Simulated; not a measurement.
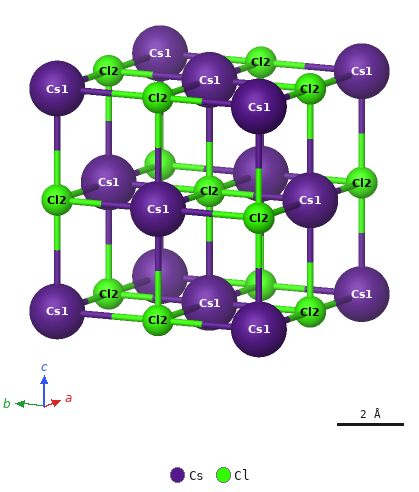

*The structure as given in the input (ball-and-stick view of the cell 4 times as large as that of the calculation, set on its symmetry axes, seen at an oblique angle; atoms are numbered from 1 in the order of the input).*

Near neighbours in the crystal (not all of them lie inside the picture): Cs has 6 Cl at 3.46 Å; Cl has 6 Cs at 3.46 Å.

**CsCl: band-structure calculation**

The run: band-structure calculation of CsCl (Fm-3m, 2 atoms in the cell). Method and program: DFT, r2SCAN+rVV10, plane waves, PAW, no spin polarisation.

The structure derives from a Materials Project entry. The geometry comes from this level: r2scan-rvv10. Figures and captions count atoms from 1; the log counts them from 0 in places.

### The program's output
```
scf.n_extra_bands = 4 over 8 filled bands (N_el = 16.0): the run solves 12 bands
Engine: dft, x86_64-unknown-linux-gnu
Pseudopotentials: kind: paw
Pseudopotential: Cs, paw, valence charge 9, recommended cutoff 500 eV (meta_gga), Cs.paw
Pseudopotential: Cl, paw, valence charge 7, recommended cutoff 500 eV (meta_gga), Cl.paw
Functional definition: r2SCAN+rVV10
  parameter k0 = 0.174
  parameter k1 = 0.065
  parameter a1 = 4.9479
  exchange = r2scan_x(k0 = k0, k1 = k1, a1 = a1)
  correlation = r2scan_c + rvv10(11.95, 0.0093)
Crystal: 2 atoms, lattice volume = 82.967 Å³
Basis set: ecut = 500 eV, 2085 PW (Γ), exchange–correlation on 160×160×160 points (64 copies of the dense FFT grid, shifted against one another)
Bands: 12, of which v1, the nominal top of the filled ones, is band 8 counted from 1 (7 counted from 0)
Symmetry: 48 space group operations
Space group: Fm-3m (ITA 225), of the structure as read, at distance tolerance 4.4e-5 Å
k-points: 29 of 512
Non-local potential: Cs, projectors of the file, l = 0: 3, l = 1: 2, l = 2: 2, l = 3: 2
Non-local potential: Cl, projectors of the file, l = 0: 2, l = 1: 2, l = 2: 2
PAW form: soft (Blöchl's): semilocal exchange-correlation on the pseudo side does not see the compensation charge
rVV10 density: all electrons in the spheres
PAW frozen core: Cs, regenerated for the run's functional (the file was generated under x = pbe(κ = 0.804, μ = 0.2195149727645171), c = pbe(β = 0.06672455060314922))
PAW frozen core: Cl, regenerated for the run's functional (the file was generated under x = pbe(κ = 0.804, μ = 0.2195149727645171), c = pbe(β = 0.06672455060314922))
PAW one-centre angular grid: Cs, 302 points (default); XC on 160 Gauss nodes
PAW one-centre angular grid: Cl, 302 points (default); XC on 160 Gauss nodes
Initial density: superposition of atomic densities (neutral atoms: chi_scale 0, normalization atom), corrected by the library's trained network
Initial wavefunctions: pseudopotential atomic-orbital guess
Functional: x = r2scan, c = r2scan + rvv10(b = 11.95, C = 0.0093); τ floored in thin density (d = 2e-4 eV/Å³)
SCF iter   1: F=—  HF=-6771.026028 eV  |F-HF|=—  |Δ(HF+E_count)|=         —  Δρ=3.74e-3  dr2=1.09e-2  dr2_τ=1.07e-3  ethr=1.77e-3  ⟨swp⟩=8.1  Hψ=2535  notcnv=0
preconditioner: auto → none  [insulator: Δε(μ)=5.478 eV  Ē_g=12.626 eV  σ=0.030 eV  W_gap=1.00  n_scr=14 (ndim 8)  ℏωp=15.3 eV  f_vac=0.095  D(μ)=0.00/eV (n_scr^D=0)  ε∞_Penn≈2.5]
SCF iter   2: F=—  HF=-6771.046247 eV  |F-HF|=—  |Δ(HF+E_count)|=   2.02e-2  Δρ=1.35e-3  dr2=9.69e-4  dr2_τ=1.59e-4  ethr=6.79e-5  ⟨swp⟩=3.0  Hψ=1003  notcnv=0
SCF iter   3: F=—  HF=-6771.046189 eV  |F-HF|=—  |Δ(HF+E_count)|=   5.78e-5  Δρ=5.16e-4  dr2=1.16e-4  dr2_τ=2.96e-5  ethr=6.06e-6  ⟨swp⟩=2.0  Hψ=686  notcnv=0
SCF iter   4: F=—  HF=-6771.046207 eV  |F-HF|=—  |Δ(HF+E_count)|=   1.80e-5  Δρ=1.71e-4  dr2=1.09e-5  dr2_τ=1.13e-6  ethr=7.27e-7  ⟨swp⟩=2.0  Hψ=464  notcnv=0
SCF iter   5: F=—  HF=-6771.046217 eV  |F-HF|=—  |Δ(HF+E_count)|=   9.72e-6  Δρ=1.47e-5  dr2=1.32e-7  dr2_τ=9.34e-9  ethr=6.79e-8  ⟨swp⟩=2.8  Hψ=594  notcnv=0
SCF iter   6: F=-6771.046217 eV  HF=-6771.046217 eV  |F-HF|=2.66e-9  |Δ(HF+E_count)|=   1.90e-7  Δρ=2.52e-6  dr2=6.39e-9  dr2_τ=4.42e-10  ethr=6.25e-10  ⟨swp⟩=5.3  Hψ=1701  notcnv=0
SCF 1 converged in 6 iterations: F = -6771.046217 eV  dr2 = 6.39e-9
  greatest PAW one-centre occupation: 0.928 electrons in one spin orbital (limit 2), on the Cl atom at site 1 (counted from 0), in its partial waves of l = 0
NSCF: frozen V_eff on 6 k-points
SCF converged after 6 iterations
Free energy (F): -6771.046217 eV
Harris-Foulkes:  -6771.046217 eV  (|F-HF|=2.66e-9)
Internal energy: -6771.046217 eV  (E = F + TS)
E sigma→0 (E₀):  -6771.046217 eV
Fermi energy:    3.790141 eV
--- Per-component energies (eV) ---
  E_band       = -83.972485
  E_kinetic    = 304.048328
  E_local      = -519.773573  (includes V_loc(G=0)·N_el)
  E_nonlocal   = 57.480349
  E_hartree    = 174.569896
  E_xc         = -264.883116
  E_vxc        = -273.801213  (∫ρ·V_xc dr)
  E_paw        = -5759.788928  (= ΣΔE_a)
  E_vpaw       = -15.030818  (= ΣTr[D̂ρ^β])
  E_aug_tail   = 0.000026  (compensation charges beyond the density's cutoff)
  E_vtau       = 13.965279  (kinetic-family band-sum trace: ∫τ·v_τ [+ j·A + Jᵃ·Aᵃ] dr)
  E_ewald      = -762.612671
  E_core_change = -0.086528  (= ΣΔE_core)
  E_smearing   = -0.000000  (= −TS)
  E_closure    = 0.000000  (closes the sum)
  Σ components = -6771.046217   (vs F -6771.046217, Δ=0.00e0)
--- Forces (eV/Å), atoms counted from 1 ---
  atom   1  Cs    -0.00000000     0.00000000    -0.00000000
  atom   2  Cl     0.00000000    -0.00000000    -0.00000000
  max |Σ_I F_I| component: 1.26e-29 eV/Å
--- Stress (GPa, compression-positive) ---
        0.001935      -0.000000      -0.000000
        0.000000       0.001935      -0.000000
       -0.000000      -0.000000       0.001935
  P = ⅓ Tr σ = 0.0019 GPa (0.019 kbar)
--- Band table (eV; the first three rows and the last of 29) ---
  k-point 0: bands = ["-18.3175", "-11.4645", "-4.6749", "-4.6749", "-4.6749", "0.9583", "0.9583", "0.9583", "6.4414", "8.5235", "8.5235", "8.5235"]
  k-point 1: bands = ["-18.3110", "-11.4759", "-4.6920", "-4.6763", "-4.6763", "0.8433", "0.9003", "0.9003", "6.7851", "8.3861", "8.7061", "8.7061"]
  k-point 2: bands = ["-18.2951", "-11.5034", "-4.7332", "-4.6796", "-4.6796", "0.5973", "0.7658", "0.7658", "7.6310", "8.2967", "9.2272", "9.2272"]
  k-point 28: bands = ["-18.2610", "-11.5011", "-5.0162", "-5.0162", "-4.6977", "0.5554", "0.9802", "0.9802", "8.2185", "8.2185", "9.8948", "11.1872"]
```

### File bands.tsv
```
# k_distance	band_0	band_1	band_2	band_3	band_4	band_5	band_6	band_7	band_8	band_9	band_10	band_11
# fermi_ev = 3.790141
# lock_threshold_ev = 1e-6
# [0, 0, 0] at k_distance = 0.000000
# [0.5, 0, 0.5] at k_distance = 0.907523
# [0.625, 0.25, 0.625] at k_distance = 1.228381
# [0.375, 0.375, 0.75] at k_distance = 1.784123
# [0.5, 0.5, 0.5] at k_distance = 2.339865
# [0.5, 0.25, 0.75] at k_distance = 2.981581
# levels_relative_to = fermi_ev
# free_energy_ev = -6771.046217
# largest_residual_norms_ev = 9.559e-4 1.321e-3 1.062e-3 4.054e-4 4.720e-4 1.288e-3 1.500e-3 1.323e-3 1.046e-3 1.663e-3 2.130e-3 2.294e-3
0.000000	-22.107644	-15.254648	-8.465035	-8.465035	-8.465035	-2.831833	-2.831833	-2.831833	2.651299	4.733370	4.733370	4.733370
0.907523	-22.052423	-15.269068	-8.949525	-8.657428	-8.657428	-2.792073	-2.792073	-2.781813	2.970830	5.388777	6.770798	6.988417
1.228381	-22.052347	-15.291127	-8.868550	-8.627570	-8.589345	-3.074250	-2.981007	-2.806376	3.719369	5.537619	6.135158	7.437931
1.784123	-22.052347	-15.291127	-8.868550	-8.627570	-8.589345	-3.074250	-2.981007	-2.806376	3.719369	5.537619	6.135158	7.437931
2.339865	-22.062500	-15.332739	-8.581752	-8.473985	-8.473985	-3.487671	-3.202866	-3.202866	4.597323	5.371437	6.633152	6.633152
2.981581	-22.051156	-15.291235	-8.806360	-8.806360	-8.487798	-3.234707	-2.809953	-2.809953	4.428338	4.428338	6.104664	7.397041
```

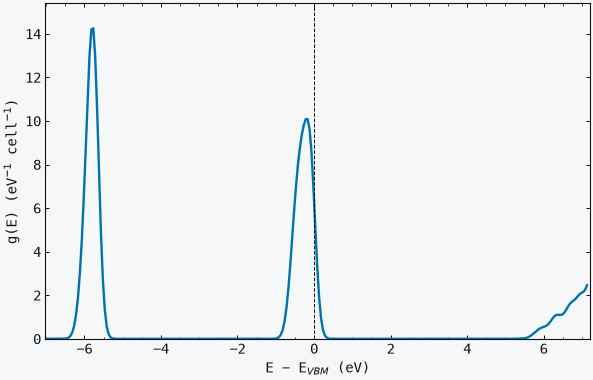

*Density of states (the curve is built from the levels of the k mesh with Gaussians 0.3 eV wide, which also blur the band edges), with energies from the valence-band top.*

There is a gap of 5.43 eV on the k-point mesh. Small ripples come from the finite k-point mesh.

The run was set up as follows.

### Input file
```yaml
crystal:
  lattice:
    - [0.0, 3.4617223036, 3.4617223036]
    - [3.4617223036, 0.0, 3.4617223036]
    - [3.4617223036, 3.4617223036, 0.0]
  atoms:
    - { symbol: Cs, position: [0.0, 0.0, 0.0] }
    - { symbol: Cl, position: [0.5, 0.5, 0.5] }
kpoints:
  mp_grid: { grid: [8, 8, 8] }
  band_path:
    path:
      - [0.0, 0.0, 0.0]
      - [0.5, 0.0, 0.5]
      - [0.625, 0.25, 0.625]
      - [0.375, 0.375, 0.75]
      - [0.5, 0.5, 0.5]
      - [0.5, 0.25, 0.75]
    npoints: 1
hamiltonian:
  xc: r2scan
  dispersion: rvv10
scf:
  occupations: { method: fermi_dirac, width: 0.03 }
  n_extra_bands: 4
output:
  forces: true
  stress: true
  eigenvalues: true
```

Command:
```bash
dft run input.yaml --threads 2 --pin off --max-ram 2211MiB --backend cpu --events-out ev --progress --plain --runs-dir out
```

### Key numbers

```csv
quantity,value
outcome,converged
space group (tolerance 0.01 Å),Fm-3m (225)
electrons treated,16
free energy,−6771.0462 eV
Fermi energy,3.790 eV
gap on the k-point mesh,5.43 eV
pressure,0.00 GPa
largest force (length of the vector),under 0.001 eV/Å
hardware,"2 threads of Intel Xeon @ 2.50GHz (Skylake/Cascade Lake), 189 GiB of memory available, shared host"
wall time,13 s (CPU time 23 s)
peak memory,0.67 GiB
```
